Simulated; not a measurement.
**Single-point calculation of GdPt2Si2 (part 1 of 2)**

System: GdPt2Si2 (10 atoms in the cell).
Method: DFT PBEsol, scalar-relativistic, plane waves, PAW, spin-polarised.

The structure derives from an entry of the Crystallography Open Database. Figures and captions count atoms from 1; the log counts them from 0 in places.

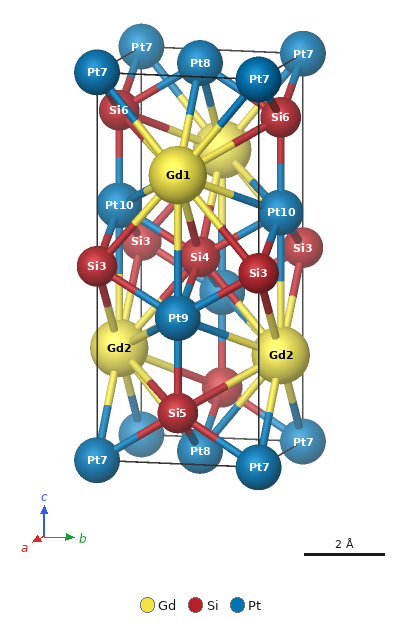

Fig. 1: The input geometry (ball-and-stick view of the cell of the calculation, seen slightly off an axis; atoms are numbered from 1 in the order of the input). An atom can appear more than once, as a periodic image.

## Input
```yaml
crystal:
  lattice:
    - [4.19689744, 0.0, 0.0]
    - [0.0, 4.19689744, 0.0]
    - [0.0, 0.0, 9.84560234]
  atoms:
    - { symbol: Gd, position: [0.0, 0.5, 0.744], spin: 7.0 }
    - { symbol: Gd, position: [0.5, 0.0, 0.256], spin: 7.0 }
    - { symbol: Si, position: [0.0, 0.0, 0.5] }
    - { symbol: Si, position: [0.5, 0.5, 0.5] }
    - { symbol: Si, position: [0.0, 0.5, 0.131] }
    - { symbol: Si, position: [0.5, 0.0, 0.869] }
    - { symbol: Pt, position: [0.0, 0.0, 0.0] }
    - { symbol: Pt, position: [0.5, 0.5, 0.0] }
    - { symbol: Pt, position: [0.0, 0.5, 0.376] }
    - { symbol: Pt, position: [0.5, 0.0, 0.624] }
basis:
  ecutwfc: 420
kpoints:
  mp_grid: { grid: [4, 4, 2] }
hamiltonian:
  xc: pbesol
scf:
  occupations: { method: gaussian, width: 0.1 }
  lower_state_search: "off"
output:
  forces: true
  stress: true
  eigenvalues: true
  populations: true
  hubbard: { sites: [{ species: Gd, l: f }] }
magnetization:
  spin_polarized: true
```

Launched with:
```bash
dft run input.yaml --threads 8 --pin off --max-ram 14336MiB --backend cpu --events-out ev --progress --plain --runs-dir out
```

## Output
```
Gd: projections on atomic orbitals take those of the free atom [Kr 4d10] 4f7 5s2 5p6 5d1 6s2, of charge +0.00 (hamiltonian.pseudopotentials.projection_atoms); the dataset's partial waves leave at most 2.5e-4 of an orbital's norm unspanned inside its sphere
Engine: dft, x86_64-unknown-linux-gnu
Pseudopotentials: kind: paw
Pseudopotential: Gd, paw, valence charge 18, recommended cutoff 420 eV (normal), Gd.paw
Pseudopotential: Si, paw, valence charge 4, recommended cutoff 420 eV (normal), Si.paw
Pseudopotential: Pt, paw, valence charge 18, recommended cutoff 420 eV (normal), Pt.paw
Functional definition: PBEsol
  exchange = pbesol_x
  correlation = pbesol_c
Crystal: 10 atoms, lattice volume = 173.420 Å³
Basis set: ecut = 420 eV, 3373 PW (Γ), exchange–correlation on 60×60×144 points (8 copies of the dense FFT grid, shifted against one another)
Bands: 83, of which v1, the nominal top of the filled ones, is band 62 counted from 1 (61 counted from 0)
Symmetry: 16 space group operations
Space group: P4/nmm (ITA 129), of the structure as read, at distance tolerance 5.6e-5 Å
Magnetic group: BNS 129.411 (UNI 1071), of the structure as read, at distance tolerance 5.6e-5 Å
k-points: 12 of 32
Non-local potential: Gd, projectors of the file, l = 0: 3, l = 1: 2, l = 2: 2, l = 3: 3
Non-local potential: Si, projectors of the file, l = 0: 2, l = 1: 2, l = 2: 2
Non-local potential: Pt, projectors of the file, l = 0: 3, l = 1: 2, l = 2: 2, l = 3: 1
PAW form: soft (Blöchl's): semilocal exchange-correlation on the pseudo side does not see the compensation charge
PAW frozen core: Gd, regenerated for the run's functional, and the local potential with it (the file was generated under x = pbe(κ = 0.804, μ = 0.2195149727645171), c = pbe(β = 0.06672455060314922))
PAW frozen core: Si, regenerated for the run's functional, and the local potential with it (the file was generated under x = pbe(κ = 0.804, μ = 0.2195149727645171), c = pbe(β = 0.06672455060314922))
PAW frozen core: Pt, regenerated for the run's functional, and the local potential with it (the file was generated under x = pbe(κ = 0.804, μ = 0.2195149727645171), c = pbe(β = 0.06672455060314922))
PAW one-centre angular grid: Gd, 590 points (default); XC on 64 Gauss nodes
PAW one-centre angular grid: Si, 110 points (default); XC on 64 Gauss nodes
PAW one-centre angular grid: Pt, 590 points (default); XC on 64 Gauss nodes
Initial density: superposition of atomic densities (chi_scale 0.1, normalization cell, long waves kept (reshape's long-wave potential 0.10 eV rms))
Starting moments: Σ|m| = 14 μB on 2 of 10 sites
Initial wavefunctions: pseudopotential atomic-orbital guess
Functional: x = pbesol(κ = 0.804, μ = 0.12345679012345678), c = pbesol(β = 0.046)
SCF iter   1: F=—  HF=-70512.803379 eV  |F-HF|=—  |Δ(HF+E_count)|=         —  Δρ=4.88e-1 (↑2.01e-1 ↓4.88e-1)  dr2=1.17e3  dr2_m=4.66e1  M=1.828 μB ∫|m|=2.018 μB  β_m=0.03  ethr=3.10e-3  ⟨swp⟩=5.8  Hψ=7330  notcnv=0  defer=14
Mixer restart at iter 1: flushing history
preconditioner: auto → Kerker (q_TF=auto, 2.580 Å⁻¹)  [metal: Δε(μ)=0.023 eV  Ē_g=8.683 eV  σ=0.100 eV  W_gap=0.13  n_scr=56 (ndim 8)  ℏωp=26.5 eV  f_vac=0.000  D(μ)=9.28/eV (n_scr^D=84)]
spin=Collinear: Kerker preconditioning applied to the charge; magnetization (m = ρ↑ − ρ↓) channel mixes plain (no charge-response kernel on spin).
SCF iter   2: F=—  HF=-70496.271701 eV  |F-HF|=—  |Δ(HF+E_count)|=    1.65e1  Δρ=1.63e-1 (↑1.63e-1 ↓1.12e-1)  dr2=1.35e2  dr2_m=1.68e1  M=12.072 μB ∫|m|=12.365 μB  β_m=0.16  ethr=3.10e-3  ⟨swp⟩=3.2  Hψ=3715  notcnv=0  defer=278
Mixer restart at iter 2: flushing history
SCF iter   3: F=—  HF=-70490.958316 eV  |F-HF|=—  |Δ(HF+E_count)|=    5.31e0  Δρ=1.81e-1 (↑1.21e-1 ↓1.81e-1)  dr2=3.43e1  dr2_m=3.26e1  M=14.301 μB ∫|m|=14.980 μB  β_m=0.33  ethr=3.10e-3  ⟨swp⟩=3.6  Hψ=3983  notcnv=0  defer=202
Mixer restart at iter 3: flushing history
SCF iter   4: F=—  HF=-70487.674218 eV  |F-HF|=—  |Δ(HF+E_count)|=    3.28e0  Δρ=1.30e-1 (↑8.59e-2 ↓1.30e-1)  dr2=2.27e1  dr2_m=1.59e1  M=14.092 μB ∫|m|=14.726 μB  β_m=0.63  ethr=3.10e-3  ⟨swp⟩=2.6  Hψ=3729  notcnv=0  defer=205
Mixer restart at iter 4: flushing history
SCF iter   5: F=—  HF=-70483.714361 eV  |F-HF|=—  |Δ(HF+E_count)|=    3.96e0  Δρ=5.42e-2 (↑3.85e-2 ↓5.42e-2)  dr2=1.22e1  dr2_m=2.18e0  M=13.897 μB ∫|m|=14.176 μB  β_m=1.00  ethr=3.10e-3  ⟨swp⟩=2.5  Hψ=3420  notcnv=0  defer=215
SCF iter   6: F=—  HF=-70483.919820 eV  |F-HF|=—  |Δ(HF+E_count)|=   2.05e-1  Δρ=2.93e-2 (↑1.20e-2 ↓2.93e-2)  dr2=2.13e0  dr2_m=2.11e-1  M=14.272 μB ∫|m|=14.434 μB  β_m=1.00  ethr=3.10e-3  ⟨swp⟩=2.6  Hψ=3355  notcnv=0  defer=213
SCF iter   7: F=—  HF=-70485.801261 eV  |F-HF|=—  |Δ(HF+E_count)|=    1.88e0  Δρ=1.27e-2 (↑1.20e-2 ↓1.27e-2)  dr2=9.41e-1  dr2_m=5.78e-4  M=14.231 μB ∫|m|=14.371 μB  β_m=0.30  ethr=1.71e-3  ⟨swp⟩=2.2  Hψ=2849  notcnv=0  defer=215
SCF iter   8: F=—  HF=-70487.456528 eV  |F-HF|=—  |Δ(HF+E_count)|=    1.66e0  Δρ=8.50e-3 (↑4.66e-3 ↓8.50e-3)  dr2=4.29e-1  dr2_m=1.55e-2  M=13.886 μB ∫|m|=14.009 μB  β_m=0.30  ethr=7.59e-4  ⟨swp⟩=3.0  Hψ=3536  notcnv=0  defer=205
Mixer restart at iter 8: flushing history
spin-set hold released at iteration 8 (site moments contracting): the magnetisation degrees of freedom join the quasi-Newton model from the next iteration; the mixer history was flushed
SCF iter   9: F=—  HF=-70488.085530 eV  |F-HF|=—  |Δ(HF+E_count)|=   6.29e-1  Δρ=7.13e-3 (↑2.03e-3 ↓7.13e-3)  dr2=2.01e-1  dr2_m=1.85e-2  M=14.207 μB ∫|m|=14.343 μB  β_m=0.63  ethr=3.46e-4  ⟨swp⟩=2.7  Hψ=3346  notcnv=0  defer=199
SCF iter  10: F=—  HF=-70489.241572 eV  |F-HF|=—  |Δ(HF+E_count)|=    1.16e0  Δρ=5.66e-2 (↑8.05e-3 ↓5.66e-2)  dr2=7.42e0  dr2_m=1.05e0  M=13.028 μB ∫|m|=13.107 μB  β_m=0.45  ethr=1.62e-4  ⟨swp⟩=3.2  Hψ=3955  notcnv=0  defer=203  recentre
SCF iter  11: F=—  HF=-70488.781510 eV  |F-HF|=—  |Δ(HF+E_count)|=   4.60e-1  Δρ=7.37e-3 (↑1.27e-3 ↓7.37e-3)  dr2=1.44e-1  dr2_m=1.81e-2  M=14.253 μB ∫|m|=14.375 μB  β_m=0.46  ethr=1.62e-4  ⟨swp⟩=3.4  Hψ=3940  notcnv=0  defer=207
SCF iter  12: F=—  HF=-70488.765693 eV  |F-HF|=—  |Δ(HF+E_count)|=   1.58e-2  Δρ=5.48e-3 (↑6.58e-4 ↓5.48e-3)  dr2=7.31e-2  dr2_m=1.12e-2  M=14.239 μB ∫|m|=14.357 μB  β_m=0.61  ethr=1.16e-4  ⟨swp⟩=1.8  Hψ=2406  notcnv=0  defer=185
SCF iter  13: F=—  HF=-70488.750641 eV  |F-HF|=—  |Δ(HF+E_count)|=   1.51e-2  Δρ=1.58e-3 (↑2.68e-4 ↓1.58e-3)  dr2=6.43e-3  dr2_m=1.09e-3  M=14.211 μB ∫|m|=14.322 μB  β_m=0.67  ethr=5.90e-5  ⟨swp⟩=2.0  Hψ=2871  notcnv=0  defer=185
SCF iter  14: F=—  HF=-70488.749318 eV  |F-HF|=—  |Δ(HF+E_count)|=   1.32e-3  Δρ=2.11e-4 (↑1.39e-4 ↓2.11e-4)  dr2=2.46e-4  dr2_m=1.56e-5  M=14.191 μB ∫|m|=14.301 μB  β_m=0.84  ethr=5.19e-6  ⟨swp⟩=2.0  Hψ=2997  notcnv=0  defer=185
SCF iter  15: F=—  HF=-70488.749412 eV  |F-HF|=—  |Δ(HF+E_count)|=   9.42e-5  Δρ=1.88e-4 (↑9.03e-5 ↓1.88e-4)  dr2=1.50e-4  dr2_m=5.67e-6  M=14.184 μB ∫|m|=14.293 μB  β_m=0.76  ethr=1.98e-7  ⟨swp⟩=2.0  Hψ=2655  notcnv=0  defer=185
SCF iter  16: F=—  HF=-70488.749463 eV  |F-HF|=—  |Δ(HF+E_count)|=   5.07e-5  Δρ=4.32e-4 (↑4.37e-5 ↓4.32e-4)  dr2=4.11e-4  dr2_m=6.88e-5  M=14.181 μB ∫|m|=14.289 μB  β_m=0.53  ethr=1.21e-7  ⟨swp⟩=2.0  Hψ=2844  notcnv=0  defer=185  recentre
SCF iter  17: F=—  HF=-70488.749413 eV  |F-HF|=—  |Δ(HF+E_count)|=   4.98e-5  Δρ=2.75e-4 (↑2.28e-5 ↓2.75e-4)  dr2=1.59e-4  dr2_m=2.98e-5  M=14.183 μB ∫|m|=14.291 μB  β_m=0.37  ethr=1.21e-7  ⟨swp⟩=1.6  Hψ=1948  notcnv=0  defer=185
SCF iter  18: F=—  HF=-70488.749383 eV  |F-HF|=—  |Δ(HF+E_count)|=   2.99e-5  Δρ=1.71e-5 (↑1.71e-5 ↓1.12e-5)  dr2=5.85e-7  dr2_m=2.49e-7  M=14.186 μB ∫|m|=14.294 μB  β_m=0.68  ethr=1.21e-7  ⟨swp⟩=2.0  Hψ=2861  notcnv=0  defer=185
SCF iter  19: F=—  HF=-70488.749360 eV  |F-HF|=—  |Δ(HF+E_count)|=   2.30e-5  Δρ=6.37e-6 (↑4.93e-6 ↓6.37e-6)  dr2=2.18e-7  dr2_m=3.88e-8  M=14.186 μB ∫|m|=14.294 μB  β_m=0.83  ethr=4.72e-10  ⟨swp⟩=2.1  Hψ=2878  notcnv=0  defer=184
SCF iter  20: F=-70488.749360 eV  HF=-70488.749360 eV  |F-HF|=4.18e-9  |Δ(HF+E_count)|=   1.70e-8  Δρ=1.52e-6 (↑1.30e-6 ↓1.52e-6)  dr2=1.26e-8  dr2_m=1.02e-9  M=14.186 μB ∫|m|=14.295 μB  ethr=8.06e-11  ⟨swp⟩=12.0  Hψ=9261  notcnv=0
SCF 1 converged in 20 iterations: F = -70488.749360 eV  dr2 = 1.26e-8
  greatest PAW one-centre occupation: 1.000 electrons in one spin orbital (limit 2), on the Pt atom at site 9 (counted from 0), in its partial waves of l = 0
```

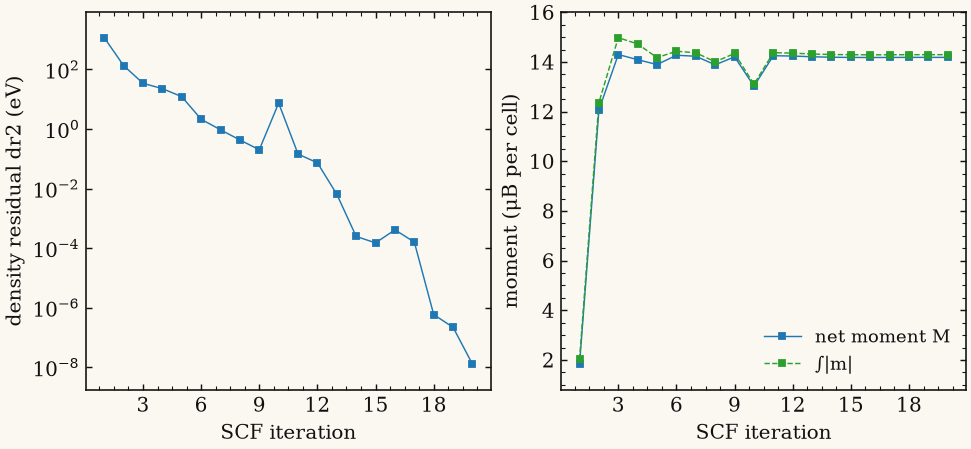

Fig. 2: Convergence of the self-consistent field: density residual dr2 and magnetic moment against the SCF iteration. The residual falls unevenly and jumps up by a factor of two or more 2 times on the way down. The net moment goes from 1.8 to 14.2 μB per cell.

```
SCF converged after 20 iterations
Magnetization: 14.1860 μB (69.0930 up, 54.9070 down)
Absolute magnetization: 14.2971 μB (∫|ρ↑−ρ↓|, with the PAW one-centre terms)
Spin contamination: 0.0651 ħ² per cell (⟨S²⟩ above its minimum at these occupations)
Per-site moments (μB) at R_I (Å): [(6.9814059669991995, 1.3157820164909326), (6.981405966999199, 1.3157820164909326), (-0.009601695884555657, 1.0014471419679007), (-0.009601695884555788, 1.0014471419679007), (-0.0013925380216823489, 0.9950211864862498), (-0.0013925380216806675, 0.9950211864862498), (0.01152111453505585, 1.0160406530331145), (0.011521114535055693, 1.0160406530331145), (0.003088774550588028, 0.9950211864862498), (0.0030887745505898583, 0.9950211864862498)]
Free energy (F): -70488.749360 eV
Harris-Foulkes:  -70488.749360 eV  (|F-HF|=4.18e-9)
Internal energy: -70488.725369 eV  (E = F + TS)
E sigma→0 (E₀):  -70488.737365 eV
Entropy (-TS):   -0.023991 eV (-2.399 meV/atom)
Fermi energy:    16.326694 eV
--- Per-component energies (eV) ---
  E_band       = -819.804113
  E_kinetic    = 3534.680809
  E_local      = -12376.727296  (includes V_loc(G=0)·N_el)
  E_nonlocal   = 1487.775008
  E_hartree    = 4919.104324
  E_xc         = -1734.448248
  E_vxc        = -1916.554416  (∫ρ·V_xc dr)
  E_paw        = -51954.546093  (= ΣΔE_a)
  E_vpaw       = -1387.180770  (= ΣTr[D̂ρ^β])
  E_aug_tail   = 0.000792  (compensation charges beyond the density's cutoff)
  E_ewald      = -14367.161175
  E_core_change = 2.596509  (= ΣΔE_core)
  E_smearing   = -0.023991  (= −TS)
  E_closure    = -0.000000  (closes the sum)
  Σ components = -70488.749360   (vs F -70488.749360, Δ=0.00e0)
--- Forces (eV/Å), atoms counted from 1 ---
  atom   1  Gd     0.00000000     0.00000000    -0.04303282
  atom   2  Gd     0.00000000     0.00000000     0.04303282
  atom   3  Si     0.00000000     0.00000000     0.00000000
  atom   4  Si     0.00000000     0.00000000    -0.00000000
  atom   5  Si     0.00000000     0.00000000     0.62033565
  atom   6  Si     0.00000000     0.00000000    -0.62033565
  atom   7  Pt     0.00000000     0.00000000     0.00000000
  atom   8  Pt     0.00000000     0.00000000    -0.00000000
  atom   9  Pt     0.00000000     0.00000000     0.03099042
  atom  10  Pt     0.00000000     0.00000000    -0.03099042
  max |Σ_I F_I| component: 1.14e-16 eV/Å
```

Cost: the PBEsol single point behind this (10 atoms in its input) took 2.3 s of wall time on 8 threads of AMD EPYC 9R45 (Zen 5), with a peak memory of 1.1 GiB. The host was shared, so the time is rough. The program was a development build.
